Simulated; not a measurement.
Al4Ga5P8 (cell with a defect)

The calculation's input:

```
crystal:
  lattice:
    - [3.8960751457, 3.8960751457, 5.5019999399]
    - [3.8960751457, -3.8960751457, -5.5019999399]
    - [-3.8960751457, 3.8960751457, -5.5019999399]
  atoms:
    - { symbol: Al, position: [0.5, 0.5, 0.5] }
    - { symbol: Al, position: [0.5, 0.0, 0.0] }
    - { symbol: Al, position: [0.0, 0.0, 0.5] }
    - { symbol: Al, position: [0.0, 0.5, 0.0] }
    - { symbol: Ga, position: [0.0, 0.5, 0.5] }
    - { symbol: Ga, position: [0.0, 0.0, 0.0] }
    - { symbol: Ga, position: [0.5, 0.0, 0.5] }
    - { symbol: Ga, position: [0.5, 0.5, 0.0] }
    - { symbol: P, position: [0.75, 0.8744217232, 0.6244217232] }
    - { symbol: P, position: [0.75, 0.3744217232, 0.1244217232] }
    - { symbol: P, position: [0.25, 0.3744217232, 0.6244217232] }
    - { symbol: P, position: [0.25, 0.8744217232, 0.1244217232] }
    - { symbol: P, position: [0.25, 0.3755782768, 0.1255782768] }
    - { symbol: P, position: [0.25, 0.8755782768, 0.6255782768] }
    - { symbol: P, position: [0.75, 0.8755782768, 0.1255782768] }
    - { symbol: P, position: [0.75, 0.3755782768, 0.6255782768] }
    - { symbol: Ga, position: [0.5249169443, 0.256664513, 0.2594530607], spin: 1.0 }
basis:
  ecutwfc: 420
  xc_grid: 2
kpoints:
  mp_grid: { grid: [3, 3, 3], shift: [0.0, 0.0, 0.0] }
hamiltonian:
  xc: pbe
scf:
  occupations: { method: gaussian, width: 0.02 }
output:
  forces: true
  stress: false
  eigenvalues: true
  populations: true
  write_density: true
  write_potential: true
  elf: true
  volumetric_format: npy
magnetization:
  spin_polarized: true
relax:
  adjacent_minimum: "off"
  f_tol: 0.02
  max_steps: 60
```

Launched as:

```sh
dft run input.yaml --threads 4 --pin off --max-ram 8192MiB --backend cpu --events-out ev --progress --plain --runs-dir out
```

The fields are those of the relaxed geometry.

The program warned that a starting moment wasn't kept; spin-polarised, but the moments vanished.

Level of theory: DFT PBE, scalar-relativistic, plane waves, PAW.

Core electrons are frozen (PAW), and the valence fields are smoothed inside the atomic spheres.

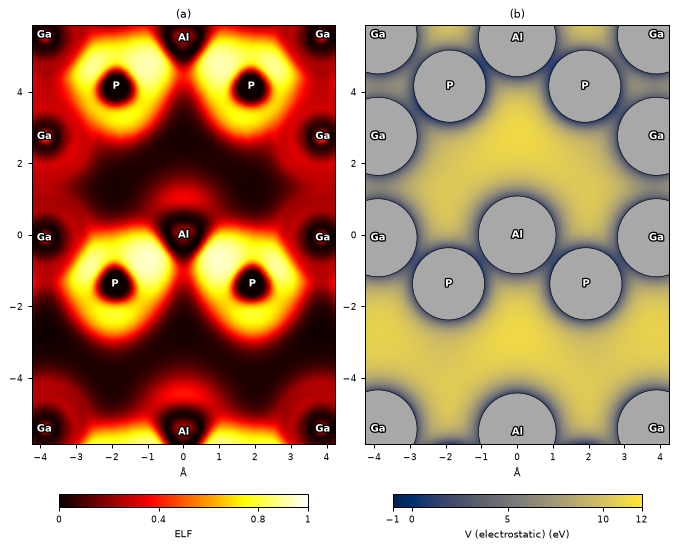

Figure 1. (a) ELF; (b) electrostatic potential (local pseudopotential plus Hartree) felt by an electron on the (011) plane of the calculation cell. Grey discs cover the atomic cores in the potential map.

**Describe what can be read from this map.**

The section cuts through Al, Ga and P sites. Al–P (2.32 Å): the ELF peaks at about 0.90 between the atoms. Ga–P (2.36 Å): the ELF peaks at about 0.90 in the valence shell of P, 0.8 Å from its nucleus, and is about 0.75 at the midpoint. Ga–P (2.45 Å): the ELF peaks at about 0.70 in the valence shell of P, 0.9 Å from its nucleus, and is about 0.50 at the midpoint. Outside the cores the potential energy rises away from the atoms and is highest about 2.3 Å from the nearest atoms; its zero is arbitrary.

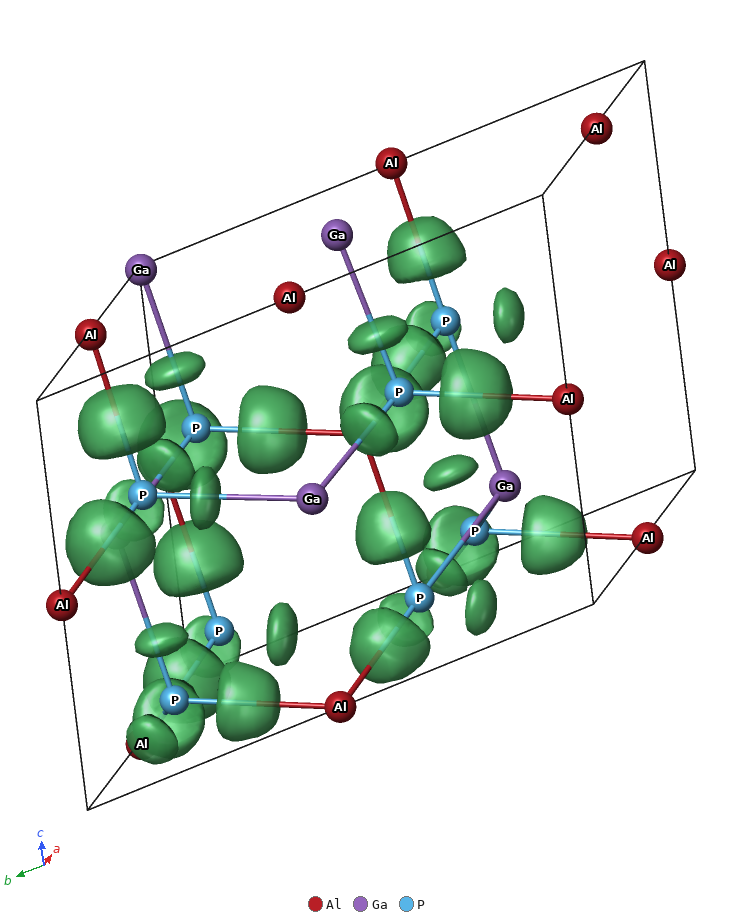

Figure 2. Isosurface of the ELF at 0.85 (green), seen at an oblique angle. Core shells and regions of very low density are left out. Sticks mark near contacts.

**Describe the localisation domains.**

The ELF exceeds this value in 16 regions between bonded Al–P atoms and 16 lobes of the valence shell of P pointing towards Ga (polar bonds), counted in one cell of 17 atoms. Any copies at cell faces, edges or corners count once.

**Does the calculation make it a metal, or give it a gap?**

It has no gap at the Fermi level in this calculation.

A run of the PBE relaxation behind this (17 atoms in its input) took 3.1 min (wall time) on 4 threads of Arm Neoverse V1, with a peak memory of 1.2 GiB. The host was shared with other jobs. The program was a development build.
